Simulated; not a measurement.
The calculation's input:

```
crystal:
  lattice:
    - [-1.726539, 1.775547, -2.338342]
    - [-1.726539, -1.775547, 2.338342]
    - [-1.726539, 10.653282, 4.676684]
  atoms:
    - { symbol: Sn, position: [-0.4375, -0.4375, 0.875] }
    - { symbol: Sn, position: [0.1875, 0.6875, 0.125] }
    - { symbol: Sn, position: [0.3125, 0.3125, 0.375] }
    - { symbol: Sn, position: [0.4375, -0.0625, 0.625] }
basis:
  ecutwfc: 420
kpoints:
  mp_grid: { grid: [16, 16, 4] }
hamiltonian:
  xc: lda
scf:
  occupations: { method: gaussian, width: 0.15 }
output:
  forces: true
  stress: true
  eigenvalues: true
  write_density: true
  write_potential: true
  elf: true
  volumetric_format: npy
```

Run with:

```sh
dft run input.yaml --threads 2 --pin off --max-ram 5120MiB --backend cpu --events-out ev --progress --plain --runs-dir out
```

Below, planes, directions and counts refer to the conventional cell (a = 5.87 Å, b = 3.45 Å, c = 11.31 Å, α = 90.00°, β = 91.11°, γ = 90.00°).

Space group C2/m; a cell that goes back to a database of computed crystals (as listed there, or changed since), not necessarily the ambient phase; not relaxed (largest force 0.5 eV/Å); computed pressure about −4 GPa in this cell.

Method: DFT LDA, scalar-relativistic, plane waves, PAW.

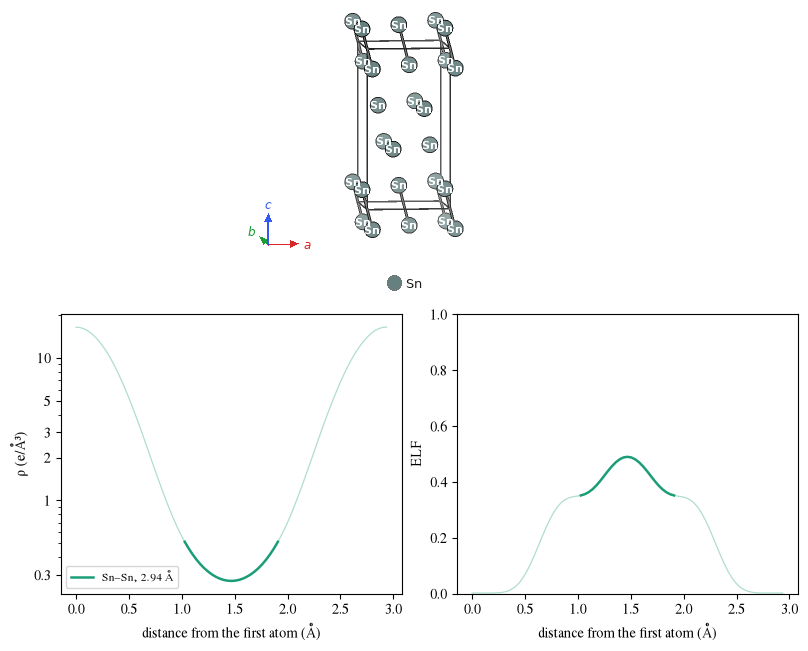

Sn. Valence charge density (pseudo) and ELF along straight lines between neighbouring atoms. Thin, pale parts lie inside the atomic spheres. The structure is drawn too.

Core electrons are frozen (PAW), and the valence fields are smoothed inside the atomic spheres.

Q: What can be read from the curves?

A: Sn–Sn (2.94 Å): ρ is about 0.27 e/Å³ halfway; the ELF is about 0.50 at the midpoint.

The LDA single point behind this (4 atoms in its input) took 62 s of wall time on 2 threads of Intel Xeon at 2.7 GHz, with a peak memory of 1.4 GiB. The host was shared, so the time is rough. The program was a development build.
